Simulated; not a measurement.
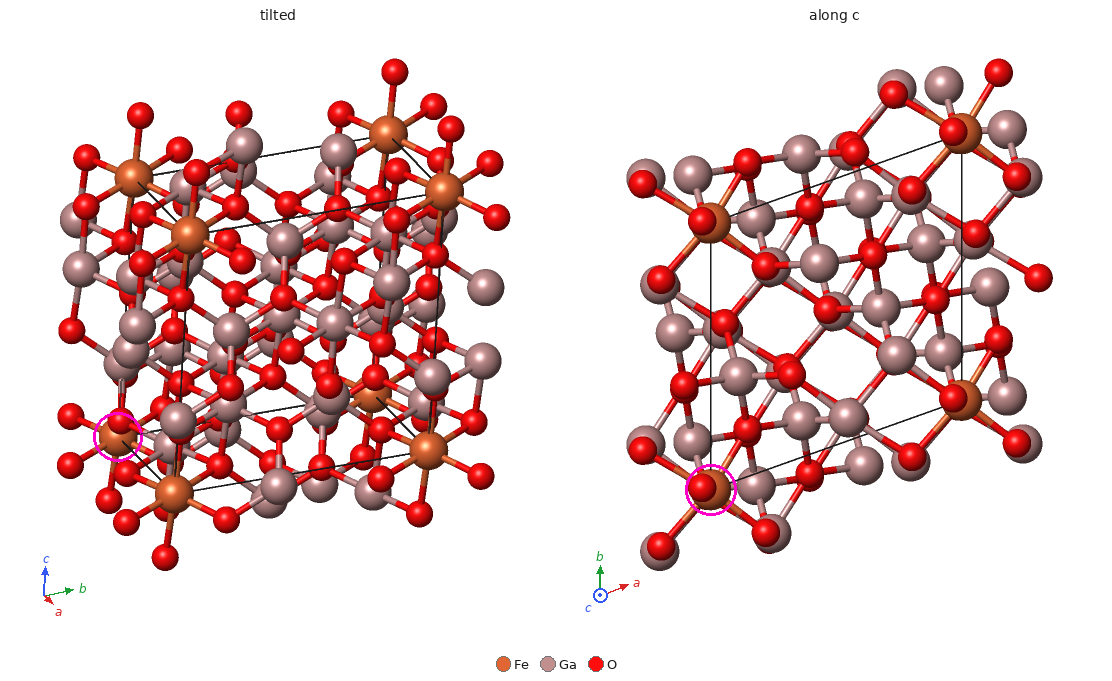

Ball-and-stick drawing of the structure, looking slightly off an axis and along the c axis. Atoms at the boundary of the simulation cell (the box) are drawn once for each face, edge or corner they touch. Neighbours across the faces are drawn wherever a bond reaches them.

The cell measures a = 7.54 Å, b = 7.65 Å, c = 8.42 Å, α = 72.48°, β = 75.38°, γ = 67.31°.

Bond cut-offs: Fe–O up to 2.57 Å, Ga–O up to 2.32 Å (cut-off distances).

The composition is Ga15FeO24.

Question: Describe the connectivity.

Answer: The bonds build a three-dimensional framework.

Question: Identify the circled atom and its coordination.

Answer: It is the only iron atom in the cell, bonded to six O in a distorted octahedral arrangement at about 1.9 to 2.1 Å.

The structure was taken from a structure listed in the Materials Project, repeated into a supercell with a point defect put in. The atoms were relaxed in a fixed cell with DFT PBEsol, scalar-relativistic, plane waves, PAW.

Timing: the PBEsol relaxation behind this (40 atoms in its input) took 4.2 min on 4 threads of AMD EPYC (Zen 3), with a peak memory of 2.2 GiB. The host was shared with other jobs. The program was a development build.
